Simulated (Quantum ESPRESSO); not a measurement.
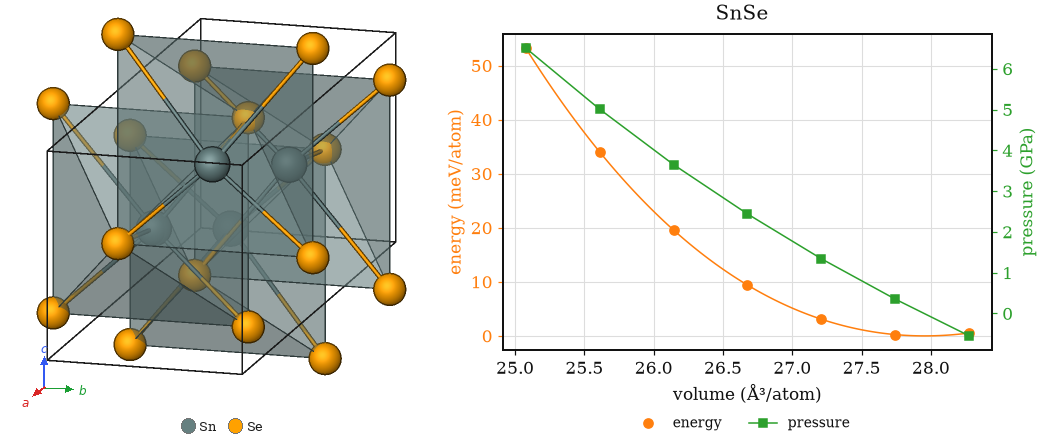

**Figure.** Energy and pressure against volume for SnSe, space group Pnma (No. 62). The conventional cell is drawn beside the plot.

A third-order Birch–Murnaghan fit gives V0 = 27.95 Å³/atom, B0 = 47.4 GPa and B′ = 4.4. The energy is 53.26 meV/atom at volume 25.08 Å³/atom and 0.54 meV/atom at 28.28 Å³/atom; the lowest computed point is at volume 27.74 Å³/atom (0.24 meV/atom). The pressure falls from 6.51 GPa at volume 25.08 Å³/atom to −0.55 GPa at 28.28 Å³/atom, and changes sign near 27.95 Å³/atom.

Calculation (Quantum ESPRESSO 7.5): plane-wave DFT, no spin polarisation; energies at scaled volumes of the given cell, shape and fractions fixed, counted from the fit's minimum, third-order Birch-Murnaghan fit. Level: PBE.

```tsv
setting	value
k mesh	3×6×6
occupations	Fermi–Dirac
smearing width	0.05 eV
potentials	SSSP 1.3 efficiency PBE
wave cutoff	816.3 eV
density cutoff	6531 eV
```

Cell as given: a = 11.420 Å, b = 4.190 Å, c = 4.460 Å, α = 90.00°, β = 90.00°, γ = 90.00°; 8 atoms.

Keep in mind: the atomic fractions, and in a volume scan the shape, are frozen while scaling, which makes layered, chain and framework solids too stiff.

Input of the run:
```
&CONTROL
  calculation = 'scf'
  prefix = 'pwscf'
  outdir = './tmp'
  pseudo_dir = './pseudo'
  tstress = .true.
  disk_io = 'nowf'
/
&SYSTEM
  ibrav = 0
  nat = 8
  ntyp = 2
  ecutwfc = 60
  ecutrho = 480
  nbnd = 52
  occupations = 'smearing'
  smearing = 'fd'
  degauss = 0.00367493
/
&ELECTRONS
  conv_thr = 1.6d-09
  electron_maxstep = 120
  mixing_beta = 0.5
/
ATOMIC_SPECIES
Sn   118.7100 Sn_pbe_v1.uspp.F.UPF
Se    78.9710 Se_pbe_v1.uspp.F.UPF
CELL_PARAMETERS angstrom
  11.4200000000    0.0000000000    0.0000000000
   0.0000000000    4.1900000000    0.0000000000
   0.0000000000    0.0000000000    4.4600000000
ATOMIC_POSITIONS crystal
Sn     0.8770000000    0.7500000000    0.9090000000
Sn     0.6230000000    0.2500000000    0.4090000000
Sn     0.3770000000    0.7500000000    0.5910000000
Sn     0.1230000000    0.2500000000    0.0910000000
Se     0.6430000000    0.7500000000    0.9840000000
Se     0.8570000000    0.2500000000    0.4840000000
Se     0.1430000000    0.7500000000    0.5160000000
Se     0.3570000000    0.2500000000    0.0160000000
K_POINTS automatic
3 6 6 0 0 0
```

Command:
```bash
OMP_NUM_THREADS=1 mpirun -n 2 pw.x -nk 2 -in pw.in > pw.out
```

The PBE equation of state behind this (8 atoms in its input) took 23 min (wall time) on 2 MPI ranks of Intel Xeon Platinum 8488C (Sapphire Rapids). The host was shared with other jobs, which can slow a run.
